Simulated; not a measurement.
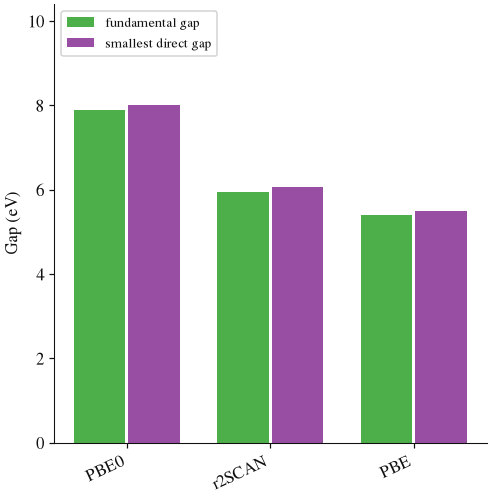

Gaps of Li$_{2}$Si$_{2}$O$_{5}$, space group Ccc2 (No. 37), 18 atoms in the cell, at several levels of theory on one cell (plane waves and PAW; edges over the mesh and the special points).

Question: How does the gap depend on the level, and does its kind change?

Answer: In rising order: PBE 5.40 eV, r2SCAN 5.95 eV and PBE0 7.89 eV. It is indirect at every level.

Time and hardware: 3 timed runs behind this took 12 s to 2.3 min of wall time each, on one NVIDIA H100 GPU, with 2 threads of AMD EPYC 7R13 (Zen 3). Shared hosts; development build.
